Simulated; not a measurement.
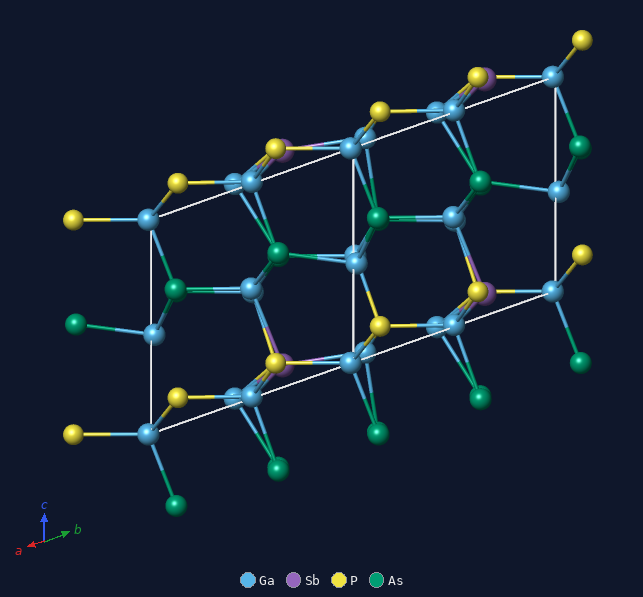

Crystal structure, ball-and-stick style, seen along [110]. The parallelepiped is the conventional unit cell. Some neighbours outside the box are added.

Cell: a = 13.59 Å, b = 7.84 Å, c = 7.85 Å, α = 90.00°, β = 125.25°, γ = 90.00°.

The composition is Ga8SbAs4P2.

Question: Give the crystal system and centring.

Answer: Base-centred monoclinic.

Question: Describe the environment of the P atoms.

Answer: Each P has four Ga in a distorted tetrahedral arrangement at about 2.3 to 2.4 Å.

Question: What are the neighbours of As?

Answer: Four Ga in a distorted tetrahedral arrangement at about 2.4 to 2.6 Å.

Question: In how many dimensions do the bonds extend?

Answer: The bonds build a three-dimensional framework.

The initial geometry was a structure listed in the Materials Project, repeated into a supercell with a point defect put in. Later steps of the study changed the cell or its atoms. A calculation with the program used it as input.

Timing: a run of the PBEsol path search behind this (15 atoms in its input) took 19 min of wall time on 4 threads of Intel Xeon Platinum 8259CL (Skylake/Cascade Lake), with a peak memory of 2.4 GiB. The host was shared with other jobs. The program was a development build.
